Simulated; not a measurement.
Run report: N, GW calculation

N (P6₃/mmc, 4 atoms in the cell), computed with G0W0 on r2SCAN, plane waves, PAW, no spin polarisation.

The structure derives from a Materials Project entry. The geometry comes from this level: r2scan-rvv10. It belongs to a series of runs on one base structure; here: k mesh. Figures and captions count atoms from 1; the log counts them from 0 in places.

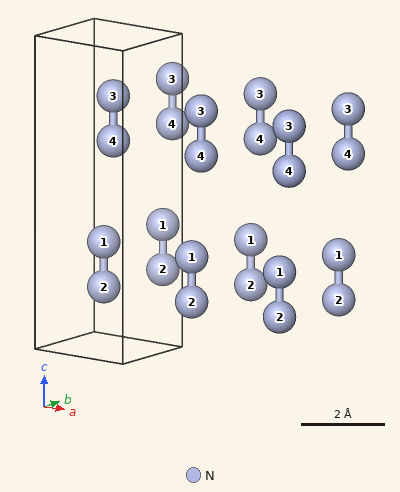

**Figure 1.** The input geometry (ball-and-stick view of the cell of the calculation, repeated 3 × 2 × 1, seen at an oblique angle; atoms are numbered from 1 in the order of the input). Near neighbours in the crystal (not all of them lie inside the picture): N has 1 N at 1.09 Å.

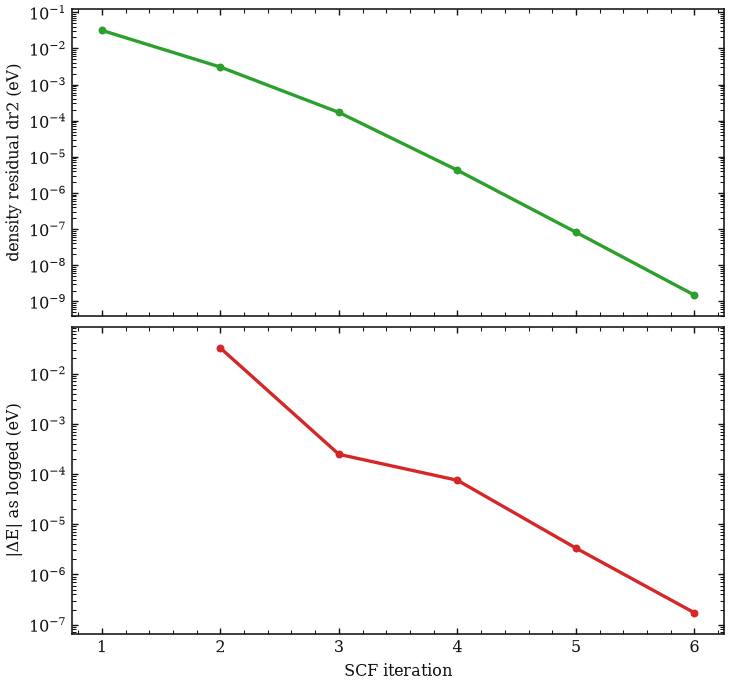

**Figure 2.** Convergence of the self-consistent field: density residual dr2 and size of the energy change against the SCF iteration. The residual falls at every step.

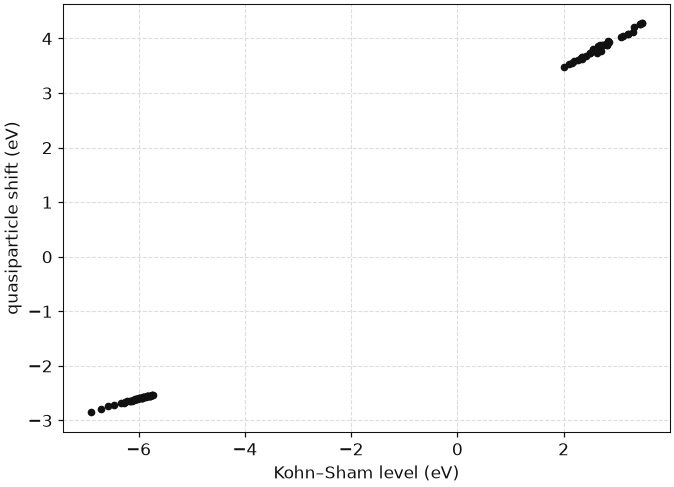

**Figure 3.** Quasiparticle corrections (linearised) against the Kohn–Sham levels, for the bands and k-points computed. On this mesh the gap goes from 7.74 to 13.67 eV.

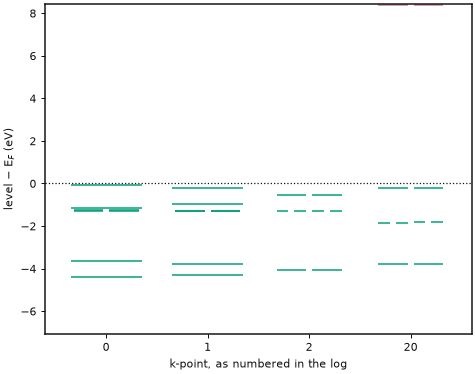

**Figure 4.** Kohn–Sham levels near the Fermi level (dotted) at the few k-points that the log prints; levels within 0.02 eV of each other stand side by side. Among these points the highest filled and lowest empty levels are 8.46 eV apart; the gap on the full mesh, 7.74 eV, has an edge at a point that isn't printed.

The input and output of the run follow.

Input
```yaml
crystal:
  lattice:
    - [3.5804202189, 0.0, 0.0]
    - [-1.7902101095, 3.1007348658, 0.0]
    - [0.0, 0.0, 7.6415139778]
  atoms:
    - { symbol: "N", position: [0.3333333333, 0.6666666667, 0.3215707895] }
    - { symbol: "N", position: [0.3333333333, 0.6666666667, 0.1784292105] }
    - { symbol: "N", position: [0.6666666667, 0.3333333333, 0.8215707895] }
    - { symbol: "N", position: [0.6666666667, 0.3333333333, 0.6784292105] }
kpoints:
  mp_grid: { grid: [6, 6, 4] }
hamiltonian:
  xc: r2scan
scf:
  occupations: { method: fixed }
gw:
  n_empty_bands: 137
  ecut_chi: 80
  qp_bands: [v2, c2]
  qp_kpoints: band_edges
  screening: { model: contour_deformation }
```

Command:
```bash
dft run input.yaml --threads 2 --pin off --max-ram 3686MiB --backend cpu --events-out ev --progress --plain --runs-dir out
```

Output
```
Engine: dft, aarch64-unknown-linux-gnu
Pseudopotentials: kind: paw
Pseudopotential: N, paw, valence charge 5, recommended cutoff 500 eV (meta_gga), N.paw
Functional definition: r2SCAN
  parameter k0 = 0.174
  parameter k1 = 0.065
  parameter a1 = 4.9479
  exchange = r2scan_x(k0 = k0, k1 = k1, a1 = a1)
  correlation = r2scan_c
Crystal: 4 atoms, lattice volume = 84.836 Å³
Basis set: ecut = 500 eV, 2175 PW (Γ), exchange–correlation on 108×108×240 points (64 copies of the dense FFT grid, shifted against one another)
Bands: 14, of which v1, the nominal top of the filled ones, is band 10 counted from 1 (9 counted from 0)
Symmetry: 24 space group operations
Space group: P63/mmc (ITA 194), of the structure as read, at distance tolerance 4.4e-5 Å
k-points: 21 of 144
Non-local potential: N, projectors of the file, l = 0: 2, l = 1: 2, l = 2: 1
PAW form: soft (Blöchl's): semilocal exchange-correlation on the pseudo side does not see the compensation charge
PAW frozen core: N, regenerated for the run's functional (the file was generated under x = pbe(κ = 0.804, μ = 0.2195149727645171), c = pbe(β = 0.06672455060314922))
PAW one-centre angular grid: N, 302 points (default); XC on 160 Gauss nodes
Initial density: superposition of atomic densities (neutral atoms: chi_scale 0, normalization atom), corrected by the library's trained network
Initial wavefunctions: pseudopotential atomic-orbital guess
Functional: x = r2scan, c = r2scan; τ floored in thin density (d = 2e-4 eV/Å³)
SCF iter   1: F=—  HF=-1539.230769 eV  |F-HF|=—  |Δ(HF+E_count)|=         —  Δρ=8.25e-3  dr2=3.15e-2  dr2_τ=8.90e-1  ethr=1.77e-3  ⟨swp⟩=3.5  Hψ=1419  notcnv=0
preconditioner: auto → none  [insulator: Δε(μ)=7.690 eV  Ē_g=14.054 eV  n_scr=10 (ndim 8)  ℏωp=18.0 eV  f_vac=0.254  ε∞_Penn≈2.6]
SCF iter   2: F=—  HF=-1539.262993 eV  |F-HF|=—  |Δ(HF+E_count)|=   3.22e-2  Δρ=3.45e-3  dr2=3.04e-3  dr2_τ=9.48e-4  ethr=1.58e-4  ⟨swp⟩=2.0  Hψ=680  notcnv=0  defer=34
SCF iter   3: F=—  HF=-1539.263239 eV  |F-HF|=—  |Δ(HF+E_count)|=   2.46e-4  Δρ=8.26e-4  dr2=1.69e-4  dr2_τ=3.88e-5  ethr=1.52e-5  ⟨swp⟩=2.0  Hψ=509  notcnv=0  defer=37
SCF iter   4: F=—  HF=-1539.263164 eV  |F-HF|=—  |Δ(HF+E_count)|=   7.49e-5  Δρ=1.19e-4  dr2=4.25e-6  dr2_τ=1.46e-6  ethr=8.44e-7  ⟨swp⟩=2.1  Hψ=505  notcnv=0  defer=37
iter 5 did not close the SCF: its close was put off for the readings that it lacked (scf_convergence_deferred on its scf_iter line)
SCF iter   5: F=-1539.263168 eV  HF=-1539.263167 eV  |F-HF|=1.56e-7  |Δ(HF+E_count)|=   3.34e-6  Δρ=1.92e-5  dr2=8.21e-8  dr2_τ=1.26e-8  ethr=2.12e-8  ⟨swp⟩=2.0  Hψ=462  notcnv=0
SCF iter   6: F=-1539.263168 eV  HF=-1539.263168 eV  |F-HF|=8.78e-10  |Δ(HF+E_count)|=   1.72e-7  Δρ=2.31e-6  dr2=1.49e-9  dr2_τ=3.92e-10  ethr=4.10e-10  ⟨swp⟩=2.0  Hψ=1240  notcnv=0
SCF 1 converged in 6 iterations: F = -1539.263168 eV  dr2 = 1.49e-9
  greatest PAW one-centre occupation: 0.862 electrons in one spin orbital (limit 2), on the N atom at site 3 (counted from 0), in its partial waves of l = 0
NSCF: frozen V_eff on 21 k-points
G₀W₀ screening: q 1/21
G₀W₀ screening: q 2/21 (q-point 17)
G₀W₀ screening: q 3/21 (q-point 5)
G₀W₀ screening: q 4/21 (q-point 8)
G₀W₀ screening: q 5/21 (q-point 14)
G₀W₀ screening: q 6/21 (q-point 16)
G₀W₀ screening: q 7/21 (q-point 18)
G₀W₀ screening: q 8/21 (q-point 4)
G₀W₀ screening: q 9/21 (q-point 6)
G₀W₀ screening: q 10/21 (q-point 7)
G₀W₀ screening: q 11/21 (q-point 9)
G₀W₀ screening: q 12/21 (q-point 11)
G₀W₀ screening: q 13/21
G₀W₀ screening: q 14/21 (q-point 15)
G₀W₀ screening: q 15/21 (q-point 20)
G₀W₀ screening: q 16/21 (q-point 10)
G₀W₀ screening: q 17/21 (q-point 12)
G₀W₀ screening: q 18/21 (q-point 2)
G₀W₀ screening: q 19/21
G₀W₀ screening: q 20/21 (q-point 21)
G₀W₀ screening: q 21/21 (q-point 3)
G₀W₀ self-energy: k 1/20
G₀W₀ self-energy: k 2/20
G₀W₀ self-energy: k 3/20
G₀W₀ self-energy: k 4/20
G₀W₀ self-energy: k 5/20
G₀W₀ self-energy: k 6/20
G₀W₀ self-energy: k 7/20
G₀W₀ self-energy: k 8/20
G₀W₀ self-energy: k 9/20
G₀W₀ self-energy: k 10/20
G₀W₀ self-energy: k 11/20
G₀W₀ self-energy: k 12/20
G₀W₀ self-energy: k 13/20
G₀W₀ self-energy: k 14/20
G₀W₀ self-energy: k 15/20
G₀W₀ self-energy: k 16/20
G₀W₀ self-energy: k 17/20
G₀W₀ self-energy: k 18/20
G₀W₀ self-energy: k 19/20
G₀W₀ self-energy: k 20/20
SCF converged after 6 iterations
Free energy (F): -1539.263168 eV
Harris-Foulkes:  -1539.263168 eV  (|F-HF|=8.78e-10)
Internal energy: -1539.263168 eV  (E = F + TS)
E sigma→0 (E₀):  -1539.263168 eV
Fermi energy:    -5.735139 eV
--- Per-component energies (eV) ---
  E_band       = -222.103706
  E_kinetic    = 502.960346
  E_local      = -1461.762707  (includes V_loc(G=0)·N_el)
  E_nonlocal   = 190.446427
  E_hartree    = 464.678446
  E_xc         = -227.485750
  E_vxc        = -326.930943  (∫ρ·V_xc dr)
  E_paw        = -515.919663  (= ΣΔE_a)
  E_vpaw       = -78.951409  (= ΣTr[D̂ρ^β])
  E_aug_tail   = 0.000071  (compensation charges beyond the density's cutoff)
  E_vtau       = 22.778640  (kinetic-family band-sum trace: ∫τ·v_τ [+ j·A + Jᵃ·Aᵃ] dr)
  E_ewald      = -492.062080
  E_core_change = -0.118258  (= ΣΔE_core)
  E_smearing   = -0.000000  (= −TS)
  E_closure    = -0.000000  (closes the sum)
  Σ components = -1539.263168   (vs F -1539.263168, Δ=0.00e0)
--- Band table (eV; the first three rows and the last of 21) ---
  k-point 0: bands = ["-25.1320", "-25.1117", "-10.1452", "-9.3949", "-7.0479", "-7.0479", "-7.0002", "-7.0002", "-6.8975", "-5.7869", "3.4400", "3.4400", "3.7012", "3.7012"]
  k-point 1: bands = ["-25.1291", "-25.1147", "-10.0582", "-9.5380", "-7.0410", "-7.0410", "-7.0072", "-7.0072", "-6.7043", "-5.9295", "3.4772", "3.4772", "3.6619", "3.6619"]
  k-point 2: bands = ["-25.1219", "-25.1219", "-9.8238", "-9.8238", "-7.0242", "-7.0242", "-7.0242", "-7.0242", "-6.2939", "-6.2939", "3.5685", "3.5685", "3.5685", "3.5685"]
  k-point 20: bands = ["-25.0405", "-25.0405", "-9.5180", "-9.5180", "-7.5845", "-7.5845", "-7.5677", "-7.5677", "-5.9416", "-5.9416", "2.6688", "2.6688", "2.7617", "2.7617"]
--- G₀W₀: contour deformation, 5 samples at zero and on the imaginary axis and 2 off it, 144 q-points, 137 empty bands' worth ---
  eigenvalues of the whole cell's RPA ε∞ on this k-mesh (on a slab, of 1 + 4πα/V) = 1.4569, 1.4569, 1.6904; static W/v taken at q = 0 is 0.668615
  bands read: the sum over 147 bands ends inside a degenerate multiplet in 7 slots, whose members it reads at an even weight; the widest, k=2: bands 147 to 150 (counted from 1) at 1/4 each
  gw.qp_kpoints: band_edges: 20 of 21 stored k-points solved, in 1 pass; an edge of the gap read off the rows below is read off those points alone
    valence top: of the k-points left out ik 2 came nearest to being solved in a further pass, in band 9 (counted from 1, as in the quasiparticle table): it holds the edge there only if its correction is more favourable than any solved in that band by at least 0.598 eV; those differ by 0.262 eV
    conduction bottom: of the k-points left out ik 2 came nearest to being solved in a further pass, in band 11 (counted from 1, as in the quasiparticle table): it holds the edge there only if its correction is more favourable than any solved in that band by at least 1.567 eV; those differ by 0.739 eV
    ik  band        ε_KS         Σx   Σc(E_QP)       V_xc       Z   E_QP_lin       E_QP  E_QP is
     0     9     -6.8975   -23.3373     3.4145   -17.1299  0.8499    -9.7487    -9.6903  root
     0    10     -5.7869   -24.9541     3.4352   -19.0007  0.8496    -8.3467    -8.3051  root
     0    11      3.4400   -10.0082    -2.8432   -17.0168  0.8654     7.7023     7.6053  root
     0    12      3.4400   -10.0082    -2.8432   -17.0168  0.8654     7.7023     7.6053  root
     1     9     -6.7043   -23.6765     3.4222   -17.5218  0.8495    -9.4913    -9.4367  root
     1    10     -5.9295   -24.7685     3.4328   -18.7878  0.8495    -8.5206    -8.4773  root
     1    11      3.4772   -10.0328    -2.8597   -17.0695  0.8650     7.7529     7.6543  root
     1    12      3.4772   -10.0328    -2.8597   -17.0695  0.8650     7.7529     7.6543  root
     3     9     -6.5791   -23.6572     3.0505   -17.9170  0.8515    -9.3175    -9.2687  root
     3    10     -5.7483   -25.0458     3.4325   -19.1117  0.8493    -8.2907    -8.2498  root
     3    11      3.0771    -9.4750    -2.6756   -16.0989  0.8706     7.1042     7.0254  root
     3    12      3.3283    -9.8805    -2.7950   -16.7916  0.8668     7.5364     7.4445  root
     4     9     -6.4659   -23.9159     3.1964   -18.0574  0.8504    -9.1763    -9.1279  root
     4    10     -5.8710   -24.8757     3.4205   -18.9281  0.8492    -8.4403    -8.3980  root
     4    11      3.1210    -9.5299    -2.6918   -16.1881  0.8700     7.1679     7.0874  root
     4    12      3.3068    -9.6971    -2.7649   -16.4893  0.8680     7.4212     7.3341  root
     5     9     -6.1705   -24.4390     3.3643   -18.4824  0.8494    -8.8083    -8.7627  root
     5    10     -6.1705   -24.4390     3.3643   -18.4824  0.8494    -8.8083    -8.7627  root
     5    11      3.2198    -9.6361    -2.7297   -16.3689  0.8689     7.3070     7.2229  root
     5    12      3.2198    -9.6361    -2.7297   -16.3689  0.8689     7.3070     7.2229  root
     6     9     -6.2814   -24.2476     3.3137   -18.3090  0.8496    -8.9533    -8.9062  root
     6    10     -5.7446   -25.0986     3.4527   -19.1520  0.8488    -8.2794    -8.2385  root
     6    11      2.3361    -8.5748    -2.3995   -14.5449  0.8792     5.9604     5.9065  root
     6    12      2.8572    -9.2633    -2.6071   -15.7311  0.8726     6.7900     6.7179  root
     7     9     -6.2140   -24.3668     3.3569   -18.4036  0.8493    -8.8666    -8.8202  root
     7    10     -5.8314   -24.9678     3.4470   -19.0079  0.8488    -8.3862    -8.3443  root
     7    11      2.4196    -8.6988    -2.4258   -14.7386  0.8782     6.0898     6.0335  root
     7    12      2.7893    -9.1906    -2.5728   -15.5838  0.8735     6.6790     6.6097  root
     8     9     -6.0320   -24.6624     3.4201   -18.6827  0.8489    -8.6357    -8.5915  root
     8    10     -6.0320   -24.6624     3.4201   -18.6827  0.8489    -8.6357    -8.5915  root
     8    11      2.6122    -8.9697    -2.4952   -15.1836  0.8758     6.3934     6.3308  root
     8    12      2.6122    -8.9697    -2.4952   -15.1836  0.8758     6.3934     6.3308  root
     9     9     -6.1298   -24.5476     3.4338   -18.5234  0.8488    -8.7663    -8.7202  root
     9    10     -5.7883   -25.0346     3.4441   -19.0875  0.8487    -8.3325    -8.2912  root
     9    11      2.0016    -8.2324    -2.3015   -13.9719  0.8824     5.4860     5.4395  root
     9    12      2.6481    -9.0759    -2.5412   -15.4068  0.8745     6.5041     6.4377  root
    10     9     -6.0942   -24.5905     3.4465   -18.5643  0.8488    -8.7194    -8.6738  root
    10    10     -5.8500   -24.9391     3.4495   -18.9725  0.8487    -8.4092    -8.3670  root
    10    11      2.1024    -8.3767    -2.3298   -14.1934  0.8812     5.6381     5.5891  root
    10    12      2.5607    -8.9777    -2.4989   -15.2129  0.8757     6.3601     6.2970  root
    11     9     -5.9850   -24.7389     3.4569   -18.7321  0.8487    -8.5789    -8.5349  root
    11    10     -5.9850   -24.7389     3.4569   -18.7321  0.8487    -8.5789    -8.5349  root
    11    11      2.3381    -8.6996    -2.4073   -14.7161  0.8784     6.0028     5.9473  root
    11    12      2.3381    -8.6996    -2.4073   -14.7161  0.8784     6.0028     5.9473  root
    12     9     -6.3389   -24.1168     3.2310   -18.2501  0.8501    -9.0216    -8.9745  root
    12    10     -5.7351   -25.1078     3.4492   -19.1661  0.8488    -8.2683    -8.2276  root
    12    11      2.6352    -8.8587    -2.4897   -15.0218  0.8765     6.3693     6.3085  root
    12    12      2.8292    -9.2812    -2.5991   -15.7644  0.8727     6.7855     6.7133  root
    13     9     -6.2617   -24.2692     3.2983   -18.3556  0.8497    -8.9234    -8.8769  root
    13    10     -5.8309   -24.9659     3.4395   -19.0134  0.8488    -8.3857    -8.3439  root
    13    11      2.7017    -8.9626    -2.5145   -15.1903  0.8756     6.4781     6.4148  root
    13    12      2.8413    -9.2844    -2.5957   -15.7523  0.8727     6.7854     6.7135  root
    14     9     -6.0549   -24.6238     3.3964   -18.6635  0.8490    -8.6631    -8.6187  root
    14    10     -6.0549   -24.6238     3.3964   -18.6635  0.8490    -8.6631    -8.6187  root
    14    11      2.8160    -9.1832    -2.5672   -15.5579  0.8736     6.6923     6.6236  root
    14    12      2.8160    -9.1832    -2.5672   -15.5579  0.8736     6.6923     6.6236  root
    15     9     -6.0997   -24.5678     3.3881   -18.5998  0.8490    -8.7247    -8.6796  root
    15    10     -5.7889   -25.0508     3.4546   -19.0935  0.8486    -8.3330    -8.2916  root
    15    11      2.1595    -8.3834    -2.3451   -14.2304  0.8809     5.7111     5.6613  root
    15    12      2.6891    -9.1121    -2.5502   -15.4687  0.8742     6.5629     6.4955  root
    16     9     -6.0697   -24.6135     3.4133   -18.6289  0.8489    -8.6858    -8.6410  root
    16    10     -5.8476   -24.9576     3.4562   -18.9855  0.8486    -8.4056    -8.3634  root
    16    11      2.2614    -8.5200    -2.3770   -14.4481  0.8798     5.8648     5.8124  root
    16    12      2.6527    -9.0712    -2.5294   -15.3785  0.8747     6.4962     6.4305  root
    17     9     -5.9730   -24.7622     3.4485   -18.7678  0.8487    -8.5626    -8.5188  root
    17    10     -5.9730   -24.7622     3.4485   -18.7678  0.8487    -8.5626    -8.5188  root
    17    11      2.4875    -8.8385    -2.4570   -14.9685  0.8770     6.2199     6.1604  root
    17    12      2.4875    -8.8385    -2.4570   -14.9685  0.8770     6.2199     6.1604  root
    18     9     -5.9077   -24.8810     3.4376   -18.9121  0.8487    -8.4818    -8.4389  root
    18    10     -5.9077   -24.8810     3.4376   -18.9121  0.8487    -8.4818    -8.4389  root
    18    11      2.1892    -8.3972    -2.3521   -14.2780  0.8807     5.7687     5.7179  root
    18    12      2.7287    -9.1322    -2.5590   -15.4984  0.8740     6.6035     6.5358  root
    19     9     -5.9245   -24.8500     3.4497   -18.8655  0.8486    -8.5024    -8.4592  root
    19    10     -5.9245   -24.8500     3.4497   -18.8655  0.8486    -8.5024    -8.4592  root
    19    11      2.3230    -8.5358    -2.3968   -14.5180  0.8793     5.9625     5.9084  root
    19    12      2.7451    -9.1829    -2.5615   -15.5625  0.8737     6.6317     6.5633  root
    20     9     -5.9416   -24.8188     3.4627   -18.8178  0.8486    -8.5233    -8.4799  root
    20    10     -5.9416   -24.8188     3.4627   -18.8178  0.8486    -8.5233    -8.4799  root
    20    11      2.6688    -8.9256    -2.5231   -15.1960  0.8755     6.4805     6.4160  root
    20    12      2.6688    -8.9256    -2.5231   -15.1960  0.8755     6.4805     6.4160  root
```

Results in brief

- outcome: converged
- space group (tolerance 0.01 Å): P6₃/mmc (194)
- electrons treated: 20
- free energy: −1539.2632 eV
- Fermi energy: −5.735 eV
- gap on the k-point mesh: 7.74 eV
- quasiparticle gap on the mesh: 13.67 eV
- hardware: 2 threads of Arm Neoverse V2, 24 GiB of memory available, shared host
- wall time: 93 s (CPU time 3 min)
- peak memory: 0.57 GiB

Notes

The GW levels are not extrapolated in basis or mesh.
